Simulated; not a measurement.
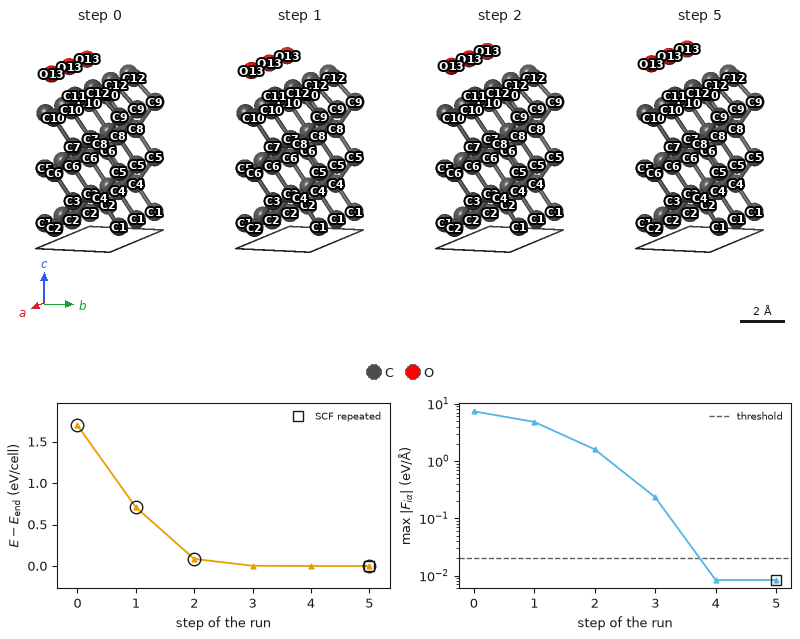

Frames of a constrained relaxation of a slab of composition C12O (cut from the Fd-3m phase), marked on the history of the run. Style: ball-and-stick. Shown: the 3 × 1 repeat of the cell, outlined in the plane, without the vacuum, slightly off an axis.

Case: O over the place (1/4, 2/4) of the surface cell, its height relaxed. The slab is the (1 1 0) face of C with O on it. 12 atoms are held fixed.

Method: DFT PBEsol, scalar-relativistic, plane waves, PAW. Set-up: plane-wave cutoff 420 eV; k-point mesh 11 × 8 × 1; occupations gaussian; smearing width 0.05 eV; collinear spin; dipole correction; atoms relaxed in a fixed cell; force threshold 0.02 eV/Å; at most 25 steps.

Q: What happens along the run?

A: Over 4 accepted moves (5 points after the start) the energy falls by 1.697 eV per cell of the calculation. The largest force component left free by the constraints goes from 7.4 to 0.0084 eV/Å. 1 step only repeated the SCF at the same geometry. O13 moves most: 0.47 Å along the normal (+c). C stays in place. The cell stays as it was. Among the contacts that change: C9–O13 1.827 → 2.274 Å, C10–O13 1.973 → 2.393 Å, C12–O13 1.428 → 1.697 Å. Among the angles between lasting bonds that change: C9–C12–O13 78.1° → 91.4°, C11–C12–O13 138.8° → 129.3°. The program noted that the starting moments weren't kept. Cost: 5.7 min on 2 threads of Arm Neoverse V2, with other jobs on the host, peak memory 0.89 GiB. From step 0 to 1: O13 moves most (0.16 Å), energy −0.988 eV per cell of the calculation. From step 1 to 2: O13 moves most (0.20 Å), energy −0.624 eV per cell of the calculation. From step 2 to 5: O13 moves most (0.11 Å), energy −85.4 meV per cell of the calculation.

| step | E − E(0), meV/atom | largest force component, eV/Å | note |
| --- | --- | --- | --- |
| 0 | 0.00 | 7.3790 |  |
| 1 | -76.00 | 4.8196 |  |
| 2 | -123.98 | 1.5985 |  |
| 3 | -130.38 | 0.2331 |  |
| 4 | -130.55 | 0.0084 |  |
| 5 | -130.55 | 0.0084 | same geometry, SCF repeated |

Limits of the set-up: the periodic images lie only 2.5 Å apart, so the values are limited by the cell's size.
